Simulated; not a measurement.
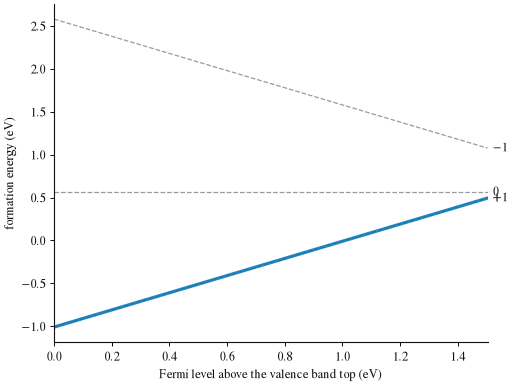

**Figure.** Formation energy of each charge state against the Fermi level for substitution (removed As, added Se) in AlAs. The thick line follows the lowest charge state; the axis spans the host's computed gap.

Of the charges run, +1 is the lowest at every Fermi level in the gap, so no transition level between them lies inside it. Of the charges run, the lowest is +1 at the valence band top, +1 at mid-gap and +1 at the conduction band bottom, 1.50 eV higher. With the Fermi level at mid-gap the formation energy is −0.3 eV against the elements' standard states.

Calculation: charge states of a point defect in a periodic supercell, each relaxed, energies over the elements' standard states with the Fermi level at the host's valence band top, point-charge and potential alignment terms added, no band filling term, levels over that top; plane waves with PAW datasets; energies extrapolated to zero smearing. Level: PBE, allowed.

- host atoms in supercell: 32
- wave cutoff: 420 eV
- k mesh: 2×2×2
- occupations: Gaussian
- smearing width: 0.01 eV
- k shift: (0.5, 0.5, 0.5) (mesh steps)
- start displacement: 0.05 Å
- defect kind: substitution
- removed element: As
- added element: Se
- defect place: (0.75, 0.75, 0.75) (fraction of the host cell vector)
- host gap: 1.504 eV
- static dielectric xx yy zz: (11.56, 11.56, 11.56)

Cell as given: a = 4.050 Å, b = 4.050 Å, c = 4.050 Å, α = 60.00°, β = 60.00°, γ = 60.00°; 2 atoms.

Limits of the calculation: a crossing between the sampled k points may be missed; charged cell in a neutralising background; coarse k mesh; fractional moment from partly filled bands; narrow smearing for a metal; potential alignment in doubt; random start near the defect, other minima possible; small supercell.

Wall-clock times with 32 atoms in the input: PBE single point, 13 s on 4 threads of Arm Neoverse V1; PBE relaxation (3 runs), 74 s to 3.5 min each on 4 threads of Arm Neoverse V2. Launch command of the longest: `dft run input.yaml --threads 4 --pin off --max-ram 10240MiB --backend cpu --events-out ev --progress --plain --runs-dir out`. This isn't a like-for-like benchmark. The machines were shared, so the times are rough. The program was a development build.
